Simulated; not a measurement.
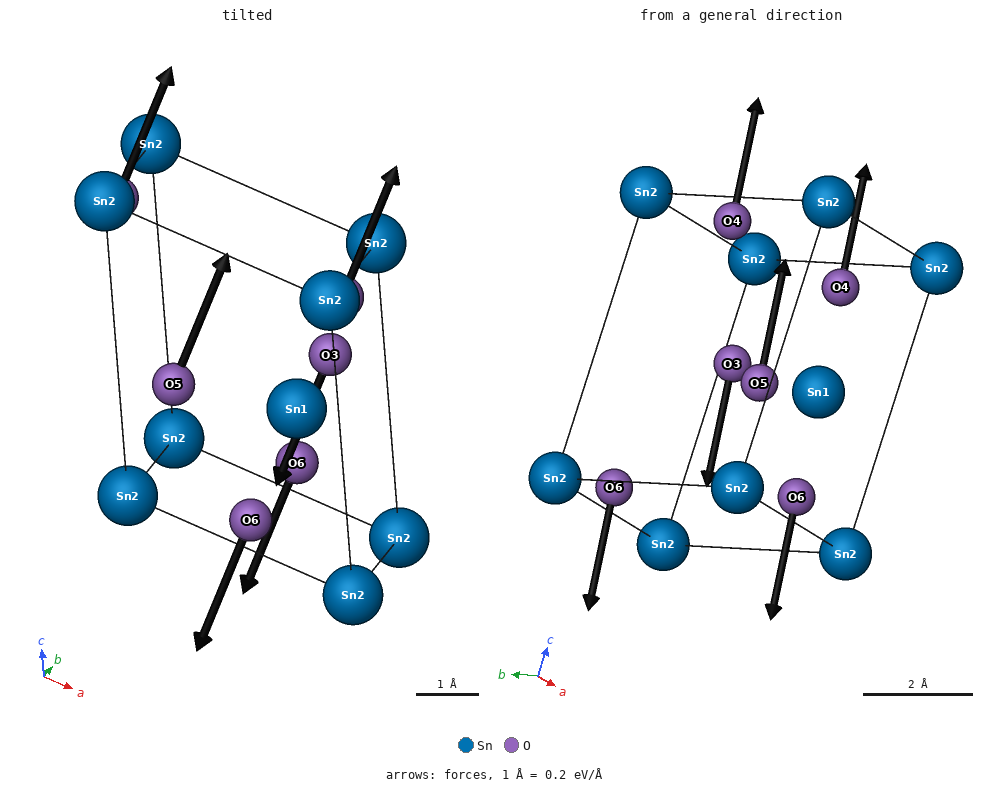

Crystal structure, spheres-only style, seen slightly off an axis and from a general direction. Atoms at the boundary of the cell (the run's own, in a reduced setting) (the box) are drawn once for each face, edge or corner they touch. The arrows are the computed forces on the atoms.

System: SnO2. Results below were computed with an electronic-structure code, DFT r2SCAN, scalar-relativistic, plane waves, PAW; the settings were a cutoff energy of 500 eV, k-points about 0.22 Å⁻¹ apart, Gaussian smearing of 0.05 eV, no spin polarisation.

Judging by the arrows, is the geometry relaxed?

Answer. No. The atoms still feel forces of up to about 0.42 eV/Å, far above a usual threshold of 0.01 to 0.03 eV/Å.

Which atom is furthest from force balance?

Answer. All O atoms, about 0.42 eV/Å.

The structure comes from a structure listed in the Materials Project. The cell was then strained or its atoms displaced on purpose. It went into a calculation with the program.

The r2SCAN single point behind this (6 atoms in its input) needed 25 s on one thread of Intel Xeon at 2.7 GHz, with a peak memory of 0.7 GiB. The host was shared with other jobs. The program was a development build.
